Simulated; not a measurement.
Zr₄HS₁₂ (cell with a defect)

Input

```
crystal:
  lattice:
    - [-5.0855086177, 3.6094684657, -0.0218585681]
    - [-5.0855086177, -3.6094684657, -0.0218585681]
    - [-1.1283848425, 0.0, 8.8280334647]
  atoms:
    - { symbol: Zr, position: [0.7332978439, 0.9832978439, 0.6563621533] }
    - { symbol: Zr, position: [0.2332978439, 0.4832978439, 0.6563621533] }
    - { symbol: Zr, position: [0.2667021561, 0.0167021561, 0.3436378467] }
    - { symbol: Zr, position: [0.7667021561, 0.5167021561, 0.3436378467] }
    - { symbol: S, position: [0.4355105677, 0.6855105677, 0.1642377996] }
    - { symbol: S, position: [0.9355105677, 0.1855105677, 0.1642377996] }
    - { symbol: S, position: [0.5644894323, 0.3144894323, 0.8357622004] }
    - { symbol: S, position: [0.0644894323, 0.8144894323, 0.8357622004] }
    - { symbol: S, position: [0.5061454215, 0.2561454215, 0.4441787293] }
    - { symbol: S, position: [0.0061454215, 0.7561454215, 0.4441787293] }
    - { symbol: S, position: [0.4938545785, 0.7438545785, 0.5558212707] }
    - { symbol: S, position: [0.9938545785, 0.2438545785, 0.5558212707] }
    - { symbol: S, position: [0.3601666546, 0.1101666546, 0.8306170227] }
    - { symbol: S, position: [0.8601666546, 0.6101666546, 0.8306170227] }
    - { symbol: S, position: [0.6398333454, 0.8898333454, 0.1693829773] }
    - { symbol: S, position: [0.1398333454, 0.3898333454, 0.1693829773] }
    - { symbol: H, position: [0.2008442316, 0.4664243944, 0.9162802395], spin: 1.0 }
basis:
  ecutwfc: 420
  xc_grid: 2
kpoints:
  mp_grid: { grid: [3, 3, 2], shift: [0.0, 0.0, 0.5] }
hamiltonian:
  xc: pbe
  dispersion: d3bj
scf:
  occupations: { method: gaussian, width: 0.02 }
output:
  forces: true
  stress: false
  eigenvalues: true
  populations: true
  write_density: true
  write_potential: true
  elf: true
  volumetric_format: npy
magnetization:
  spin_polarized: true
relax:
  adjacent_minimum: "off"
  f_tol: 0.02
  max_steps: 60
```

Run with:

```sh
dft run input.yaml --threads 4 --pin off --max-ram 10240MiB --backend cpu --events-out ev --progress --plain --runs-dir out
```

The fields are those of the run's last geometry, not of the input's.

The program warned that a starting moment wasn't kept; spin-polarised.

These are results of an electronic-structure code, DFT PBE+D3(BJ), scalar-relativistic, plane waves, PAW, not measurements.

The density is the valence pseudo-density of a PAW calculation; it isn't the true density close to the nuclei.

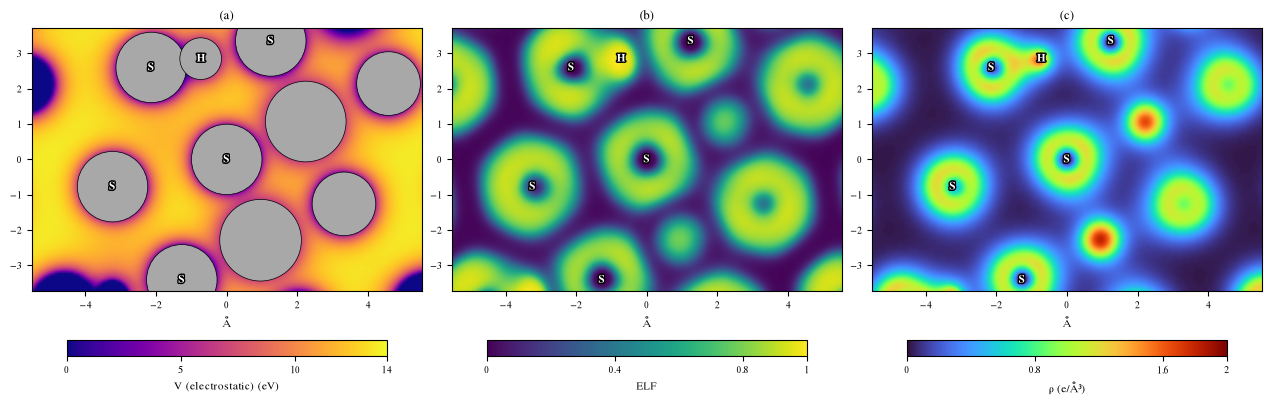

Figure 1. (a) electrostatic potential energy of an electron; (b) ELF; (c) valence electron density on the (111) plane of the calculation cell. Grey discs cover the atomic cores in the potential map.

Question: Interpret the plot.

Answer:
- The section cuts through S and H sites.
- Atoms just off the plane (Zr, 0.8 Å away and S, 0.4 Å away) can leave unmarked features too.
- S–H (1.42 Å): ρ at the midpoint is about 1.3 e/Å³; the ELF climbs to about 1 towards the hydrogen, as it does in any bond to H (an ordinary covalent bond to hydrogen).
- Between the atoms the lowest density in this plane is 0.02 e/Å³.
- Outside the cores the potential energy rises away from the atoms and is highest about 2.1 Å from the nearest atoms; its zero is arbitrary.

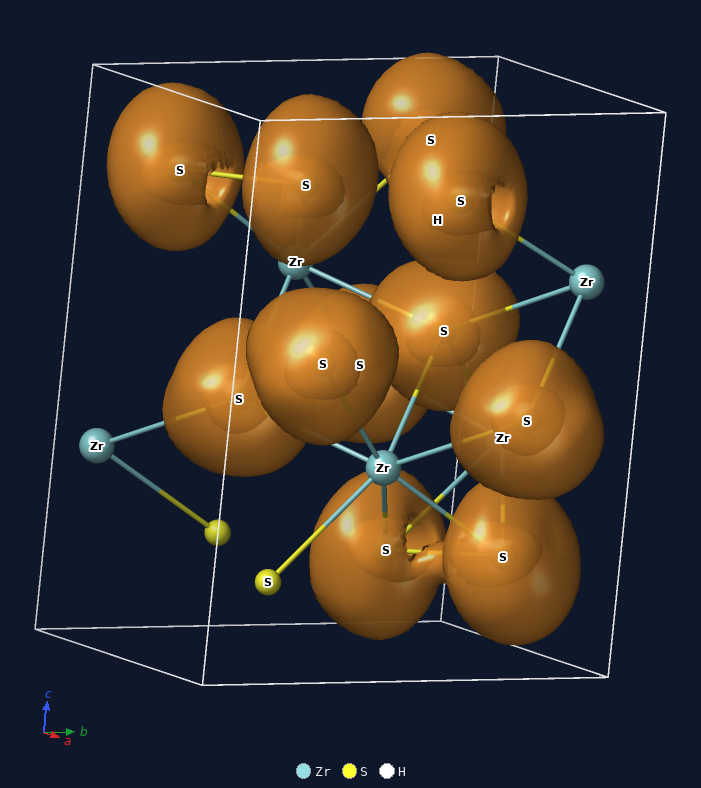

Figure 2. Isosurface of the electron localisation function at 0.7 (orange), seen at an oblique angle. Core shells and regions of very low density are left out. Sticks mark near contacts.

Question: What do the ELF domains correspond to?

Answer: The surface consists of two regions between bonded S–S atoms, seven regions wrapped around S (the valence shell of each) and one joined region spread over several atoms (H, S), in which their bonds and any lone pairs are merged, counted in one cell of 17 atoms. Regions shared between cells count once. Profiles from the grid: S–S (2.08 Å): the ELF peaks at about 0.75 between the atoms.

Question: Does the calculation give a band gap?

Answer: It has no gap at the Fermi level in this calculation.

Time and hardware: the PBE+D3(BJ) relaxation behind this (17 atoms in its input) took 18 min of wall time on 4 threads of Intel Xeon at 2.5 GHz (Skylake/Cascade Lake), with a peak memory of 1.1 GiB. The host was shared with other jobs. The program was a development build.
